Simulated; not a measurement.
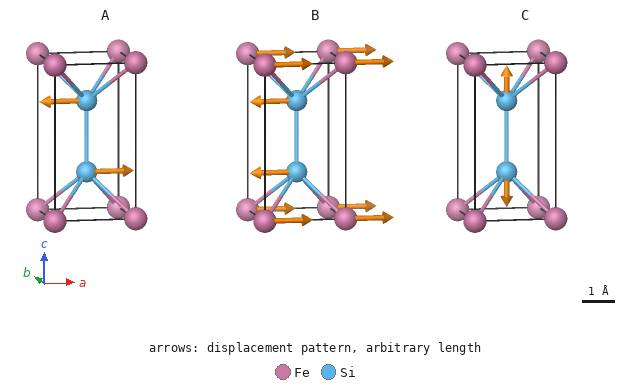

Three optical modes of crystalline FeSi2 at 0.98 times its rest volume at the zone centre, in no order (one member of each degenerate set). The orange arrows are the displacements of the atoms (eigenvector over the root of the mass), of arbitrary overall length and sign. The picture is a ball-and-stick view of the cell of the calculation, seen slightly off an axis.

Level of theory: DFT LDA, scalar-relativistic, plane waves, PAW. Settings: plane-wave cutoff 420 eV; k-point mesh 16 × 16 × 8; occupations fermi dirac; smearing width 0.15 eV; no spin polarisation.

The frequencies depend somewhat on the k-mesh and the smearing.

> Order them from the lowest to the highest frequency (imaginary ones first).

A (238 cm⁻¹), B (308 cm⁻¹), C (577 cm⁻¹). A, E_g: The Fe atoms stay at rest; all motion is along a; atoms of one kind move against one another, with no net shift of their sublattice. B, E_u: The Fe sublattice moves against the Si sublattice, along a; the kinetic energy is shared as Fe 50 %, Si 50 %. C, A₁g: The Fe atoms stay at rest; all motion is along c; atoms of one kind move against one another, with no net shift of their sublattice; it stretches short Si–Si bonds (2.30 Å). The crystal is metallic in this run.

Limits of the set-up: an element that often carries a moment was run without spin polarisation.

The LDA phonon run behind this took 1.8 min on one thread of Arm Neoverse V1, with a peak memory of 1 GiB. Launch command: `dft run input.yaml --threads 1 --pin off --max-ram 3072MiB --backend cpu --events-out ev --progress --plain --runs-dir out`. The host was shared, and the program was a development build.
